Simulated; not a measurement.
Ti₂C

Input

```
crystal:
  lattice:
    - [1.540698181, 0.8895225095, 4.8137698526]
    - [-1.540698181, 0.8895225095, 4.8137698526]
    - [0.0, -1.779045019, 4.8137698526]
  atoms:
    - { symbol: Ti, position: [0.24549783, 0.24549783, 0.24549783] }
    - { symbol: Ti, position: [0.75450217, 0.75450217, 0.75450217] }
    - { symbol: C, position: [0.5, 0.5, 0.5] }
basis:
  ecutwfc: 500
kpoints:
  mp_grid: { grid: [18, 18, 18] }
hamiltonian:
  xc: r2scan
  dispersion: rvv10
scf:
  occupations: { method: gaussian, width: 0.1 }
output:
  forces: true
  stress: true
  eigenvalues: true
  write_density: true
  write_potential: true
  elf: true
  volumetric_format: npy
relax:
  adjacent_minimum: "off"
  f_tol: 0.01
  max_steps: 60
  cell: { stress_tol: 0.05 }
```

Launched as:

```sh
dft run input.yaml --threads 1 --pin off --max-ram 2560MiB --backend cpu --events-out ev --progress --plain --runs-dir out
```

Below, planes, directions and counts refer to the conventional cell (a = 3.07 Å, b = 3.07 Å, c = 14.40 Å, α = 90.00°, β = 90.00°, γ = 120.00°).

The fields are those of the run's last geometry, not of the input's.

Space group R-3m; a cell that goes back to a database of computed crystals (as listed there, or changed since), not necessarily the ambient phase; computed without spin polarisation.

The calculation used DFT r2SCAN+rVV10, scalar-relativistic, plane waves, PAW.

What will maps of the valence pseudo-density and electron localisation function show?

Answer. Ti–C (2.11 Å): ρ is about 0.56 e/Å³ halfway; the ELF peaks at about 0.80 in the valence shell of C, 0.7 Å from its nucleus, and is about 0.25 at the midpoint.
Ti–Ti (2.88 Å): ρ is about 0.23 e/Å³ halfway; the ELF is about 0.20 at the midpoint (no localised pair shows between them).
The ELF has a maximum of about 0.80 in the space between the atoms, 2.2 Å from six Ti atoms, on no atom or two-centre bond.

Does the calculation give a band gap?

Answer. It is gapless in this calculation (a metal or semimetal).

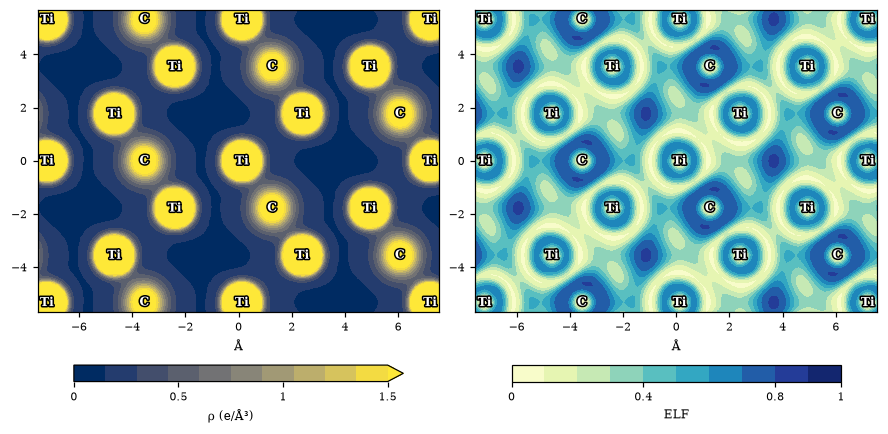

Computed valence pseudo-density and electron localisation function on the (110) plane of the conventional cell, in this order. 

In a PAW calculation such maps are meaningful between the atoms, not at the nuclei.

Timing: the r2SCAN+rVV10 cell relaxation behind this (3 atoms in its input) took 9.7 min of wall time on one thread of Intel Xeon at 2.5 GHz (Skylake/Cascade Lake), with a peak memory of 0.92 GiB. The host was shared, so the time is rough. The program was a development build.
